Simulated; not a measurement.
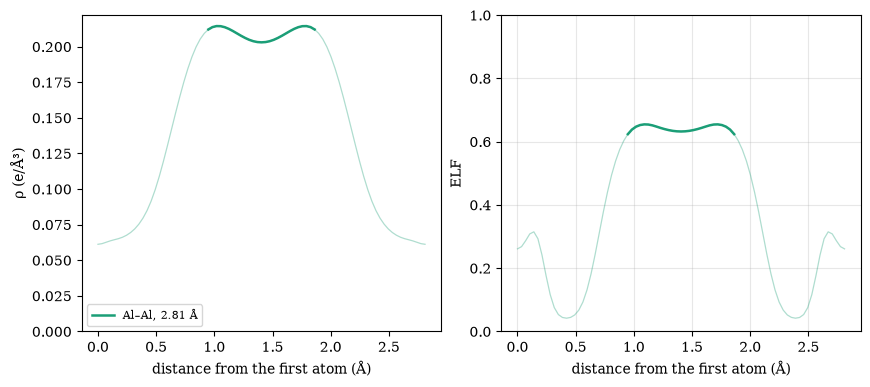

Figure 1: Al. Valence charge density (pseudo) and electron localisation function along straight lines between neighbouring atoms. Thin, pale parts lie inside the atomic spheres.

Space group Im-3m; a cell that goes back to a database of computed crystals (as listed there, or changed since), not necessarily the ambient phase.

Computed with Kohn-Sham DFT of a periodic cell, HSE06, built-in PAW.

In a PAW calculation such maps are meaningful between the atoms, not at the nuclei.

```xyz
2
Lattice="3.2449 0.0000 0.0000 0.0000 3.2449 0.0000 0.0000 0.0000 3.2449" Properties=species:S:1:pos:R:3 pbc="T T T"
Al    0.0000    0.0000    0.0000
Al    1.6224    1.6224    1.6224
```

### What can be read from the curves?

Al–Al (2.81 Å): ρ at the midpoint is about 0.2 e/Å³; the ELF peaks at about 0.65 between the atoms.

Time and hardware: a run of the HSE06 single point behind this took 18 s (wall time) on one NVIDIA H100 GPU, with 2 threads of AMD EPYC 7R13 (Zen 3). The host was shared with other jobs. The program was a development build.
